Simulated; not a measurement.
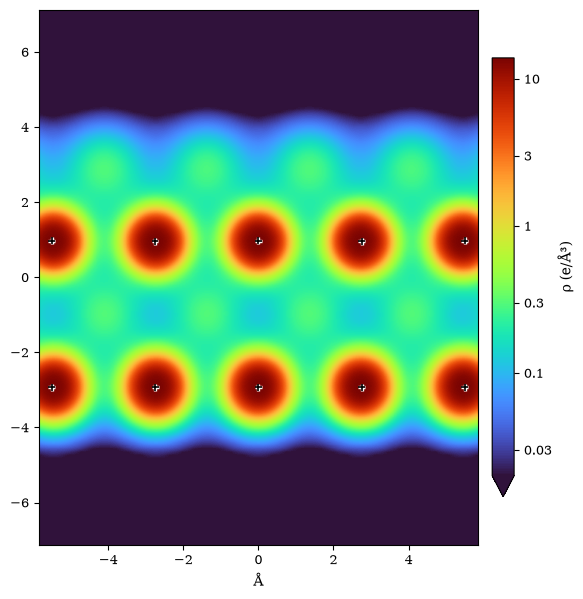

The valence electron density on a plane through atoms (crosses mark nuclei in the plane).

Level of theory: DFT PBE+D3(BJ), scalar-relativistic, plane waves, PAW.

Candidates:
A. Ba$_{2}$N, a = 3.96 Å, b = 3.96 Å, c = 22.27 Å, α = 90.00°, β = 90.00°, γ = 120.00°. Space group R-3m; computed without spin polarisation.
B. Pd (slab), a = 5.50 Å, b = 5.50 Å, c = 23.83 Å, α = 90.00°, β = 90.00°, γ = 90.00°. 

**Which candidate gave the map?**

Candidate B: Pd on the (100) plane of the calculation cell, a cut from vacuum to vacuum, which holds Pd. Pd–Pd (2.75 Å): ρ at the midpoint is about 0.29 e/Å³.

Time and hardware: of two timed runs behind this, the shorter took 20 s of wall time and the longer 75 s, on 1 to 4 threads of AMD EPYC 9R14 (Zen 4) or Intel Xeon 6975P-C (Granite Rapids). Shared hosts; development build.
